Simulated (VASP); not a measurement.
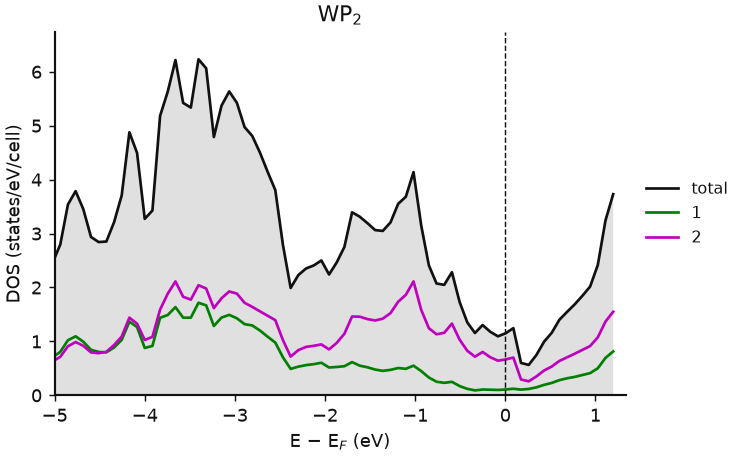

Density of states. Energies are counted from the Fermi level. The partial curves are projected inside the PAW spheres; the rest of the total lies in parts that aren't drawn and between the spheres.

The material is WP2, space group Cmc2_1 (No. 36), 6 atoms in the primitive cell; a = 5.79 Å, b = 5.79 Å, c = 4.96 Å, α = 90.00°, β = 90.00°, γ = 148.39°.

Method: PBEsol, VASP PAW PBE potentials, release 64 (P, W_sv), no spin polarisation, no spin-orbit coupling, 12×12×8 k mesh in the self-consistent step, 520 eV cutoff, Methfessel-Paxton smearing of 0.1 eV (VASP).

### Assign each number in the legend. The candidates: P, W.

1 is P; 2 is W.

### What is the density of states at the Fermi level?

It is a metal. The density of states at the Fermi level is about 1.1 per eV and cell (mean within 0.25 eV), or 0.18 per atom.

The density of states was taken on a 18×18×12 mesh with the tetrahedron method. The PAW data sets were made with another functional. Spin-orbit coupling is left out, which matters for W. The cell was derived from a database entry in an earlier step, so it needn't be the measured one.

The VASP run behind this (6 atoms in its input) took 9.9 min of wall time on 4 MPI ranks of Intel Xeon Platinum 8488C (Sapphire Rapids). The command was `mpirun -np 4 vasp_std > vasp.out`. The host was shared with other jobs, which can slow a run.
